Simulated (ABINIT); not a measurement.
## Electronic-structure run, with input and output: Li (part 3 of 3)

Continued. System: Li (Im-3m, 1 atom in the cell). Method: Kohn-Sham DFT of a periodic cell, LDA, PseudoDojo NC SR LDA v0.4 stringent, no spin polarisation (ABINIT 10.8.3); cutoff 1306.15 eV, 11×11×11 k-mesh, fermi-dirac of 0.05 eV. The structure derives from an entry of the Crystallography Open Database.

Geometry of the input (Å; fractional positions):
```
-1.7547  1.7547  1.7547
1.7547  -1.7547  1.7547
1.7547  1.7547  -1.7547
Li 0.0000  0.0000  0.0000
```

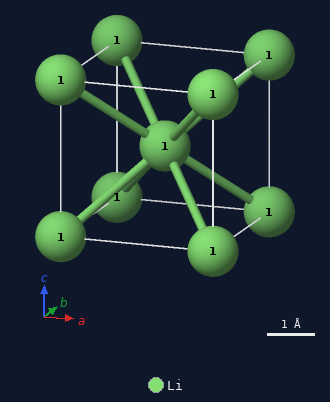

The input geometry (ball-and-stick view of the cell 2 times as large as that of the calculation, set on its symmetry axes, seen slightly off an axis; atoms are numbered from 1 in the order of the input).

What the program printed, continued
```
 kpt#  24, nband= 10, wtk=  1.00000, kpt=  0.1071  0.1071  0.1071 (reduced coord)
  -1.66995   -0.06886    0.35655    0.35655    0.38555    0.63898    0.63898    0.77385
   0.77385    0.80600
 kpt#  25, nband= 10, wtk=  1.00000, kpt=  0.1429  0.1429  0.1429 (reduced coord)
  -1.66980   -0.03294    0.28243    0.28243    0.34870    0.67832    0.67832    0.82146
   0.82146    0.85407
 kpt#  26, nband= 10, wtk=  1.00000, kpt=  0.1786  0.1786  0.1786 (reduced coord)
  -1.66969    0.01306    0.21907    0.21907    0.32234    0.72995    0.72995    0.88236
   0.88236    0.91268
 kpt#  27, nband= 10, wtk=  1.00000, kpt=  0.2143  0.2143  0.2143 (reduced coord)
  -1.66963    0.06837    0.16812    0.16812    0.30575    0.78744    0.78744    0.88062
   0.95510    0.95510
 kpt#  28, nband= 10, wtk=  1.00000, kpt=  0.2500  0.2500  0.2500 (reduced coord)
  -1.66962    0.13015    0.13015    0.13015    0.29935    0.83385    0.83385    0.83385
   1.01219    1.01219
 kpt#  29, nband= 10, wtk=  1.00000, kpt=  0.2857  0.1429  0.2857 (reduced coord)
  -1.66962    0.10543    0.10543    0.18794    0.31036    0.76982    0.82302    0.82302
   0.94188    0.94188
 kpt#  30, nband= 10, wtk=  1.00000, kpt=  0.3214  0.0357  0.3214 (reduced coord)
  -1.66960    0.09403    0.09403    0.21896    0.35629    0.70980    0.72423    0.72423
   0.91567    0.91567
 kpt#  31, nband= 10, wtk=  1.00000, kpt=  0.3571 -0.0714  0.3571 (reduced coord)
  -1.66955    0.09593    0.09593    0.22394    0.42422    0.60841    0.60841    0.67770
   0.91868    0.91868
 kpt#  32, nband= 10, wtk=  1.00000, kpt=  0.3929 -0.1786  0.3929 (reduced coord)
  -1.66945    0.11092    0.11092    0.21898    0.47083    0.50109    0.50109    0.70475
   0.93468    0.93468
 kpt#  33, nband= 10, wtk=  1.00000, kpt=  0.4286 -0.2857  0.4286 (reduced coord)
  -1.66935    0.13837    0.13837    0.21132    0.40683    0.40683    0.48094    0.79900
   0.96178    0.96178
 kpt#  34, nband= 10, wtk=  1.00000, kpt=  0.4643 -0.3929  0.4643 (reduced coord)
  -1.66927    0.17554    0.17554    0.20492    0.32937    0.32937    0.47887    0.92688
   0.99635    0.99635
 kpt#  35, nband= 10, wtk=  1.00000, kpt=  0.5000 -0.5000  0.5000 (reduced coord)
  -1.66924    0.20246    0.20246    0.20246    0.28899    0.28899    0.47742    1.01875
   1.01875    1.01875

== END DATASET(S) ==============================================================
================================================================================

 -outvars: echo values of variables after computation  --------
            acell      5.7431478281E+00  5.7431478281E+00  5.7431478281E+00 Bohr
           etotal1    -7.2138343627E+00
            fcart1    -0.0000000000E+00 -0.0000000000E+00 -0.0000000000E+00
            rprim     -5.7735026920E-01  5.7735026920E-01  5.7735026920E-01
                       5.7735026920E-01 -5.7735026920E-01  5.7735026920E-01
                       5.7735026920E-01  5.7735026920E-01 -5.7735026920E-01
           strten1     5.3831637845E-05  5.3831637845E-05  5.3831637845E-05
                       0.0000000000E+00  0.0000000000E+00  0.0000000000E+00
 Calculation completed.
```

Results in brief

- outcome: converged
- space group (tolerance 0.01 Å): Im-3m (229)
- electrons treated: 3
- free energy: −196.2984 eV
- Fermi energy: 0.316 eV
- gap on the k-point mesh: none (metallic)
- pressure: −1.58 GPa
- largest force (length of the vector): under 0.001 eV/Å
- wall time: 19 s
- peak memory: 0.13 GiB

Hardware: one thread of Arm Neoverse V1. The host was shared with other jobs.
